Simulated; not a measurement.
Take the following structure.

```xyz
12
Lattice="5.0278 0.0000 0.0000 0.0000 5.0278 0.0000 0.0000 0.0000 7.0057" Properties=species:S:1:pos:R:3 pbc="T T T"
Si    1.0154    1.0154    0.0000
Si    1.4985    3.5293    5.2543
Si    3.5293    1.4985    1.7514
Si    4.0124    4.0124    3.5029
O     3.0260    3.7180    4.7524
O     2.0018    1.3097    1.2496
O     3.7180    3.0260    2.2533
O     1.2042    4.5156    6.5039
O     1.3097    2.0018    5.7562
O     0.5121    3.8236    4.0047
O     4.5156    1.2042    0.5019
O     3.8236    0.5121    3.0010
```

Before looking at a picture, describe the arrangement of atoms.

Answer. The solid is SiO$_{2}$. It is primitive tetragonal, space group P4_32_12 (No. 96). In the cell are 4 Si, 8 O, which makes 4 formula units. The polyhedra are SiO4 tetrahedra; they share corners. Around each Si lie four O in a tetrahedral arrangement at 1.62 Å. O bonds to two Si in a bent arrangement at 1.62 Å. The bonds build a three-dimensional framework.

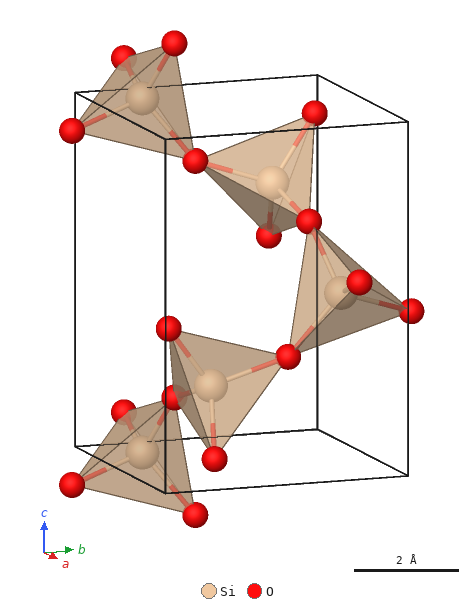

Structure drawing (polyhedral), viewed slightly off an axis. The parallelepiped is the conventional unit cell. Some atoms of the next cells are drawn as well.

Provenance: a structure listed in the Materials Project. Earlier steps of the study, as a rule a relaxation of our own, may have changed the cell and positions, so they can lie some per cent off the listed ones. An electronic-structure calculation with the program was run on it.

Cost: a run of the calculation behind this (12 atoms in its input, 3 SCF iterations) needed 51 s (wall time) on 2 threads of Arm Neoverse V1, with a peak memory of 0.46 GiB. Command: `dft run input.yaml --threads 2 --pin off --max-ram 5120MiB --backend cpu --events-out ev --progress --plain --runs-dir out`. The host was shared, so the time is rough. The program was a development build.
